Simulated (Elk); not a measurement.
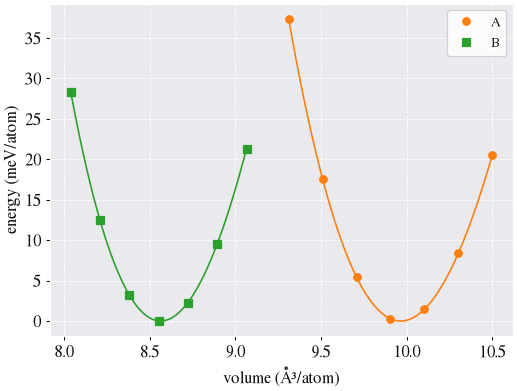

The figure compares two calculations of the energy against volume, each curve from its own zero. The first is for HfB₂, space group P6/mmm (No. 191).

The cell holds 3 atoms.

How it was computed, with Elk 11.2.3 (patched build): all-electron LAPW DFT, no spin polarisation; energies at scaled volumes of the given cell, shape and fractions fixed, counted from the fit's minimum, third-order Birch-Murnaghan fit. Level: PBE.

| setting | value |
| --- | --- |
| k mesh | 10×10×8 |
| occupations | Fermi–Dirac |
| smearing width | 0.05 eV |
| potentials | APW+lo converged |
| program settings | rgkmax 10 |

In the second, Hf is replaced by Ti on all its sites, which gives TiB₂ in the same structure.

Which of A and B is the second calculation, and what did the change do?

B. The equilibrium volume falls from 9.96 to 8.56 Å³/atom (−14 %) and the bulk modulus rises from 250 to 255 GPa (+2.0 %).

For both, limits of the calculation: the atomic fractions, and in a volume scan the shape, are frozen while scaling, which makes layered, chain and framework solids too stiff.

V0 and the bulk modulus come from third-order Birch–Murnaghan fits.

Cost: of two timed runs behind this (PBE equation of state; inputs of 3 atoms), the shorter took 12 min of wall time and the longer 13 min, on 4 threads of Arm Neoverse V1 or Arm Neoverse V2. Launch command: `OMP_NUM_THREADS=4 elk`. The hosts were shared with other jobs.
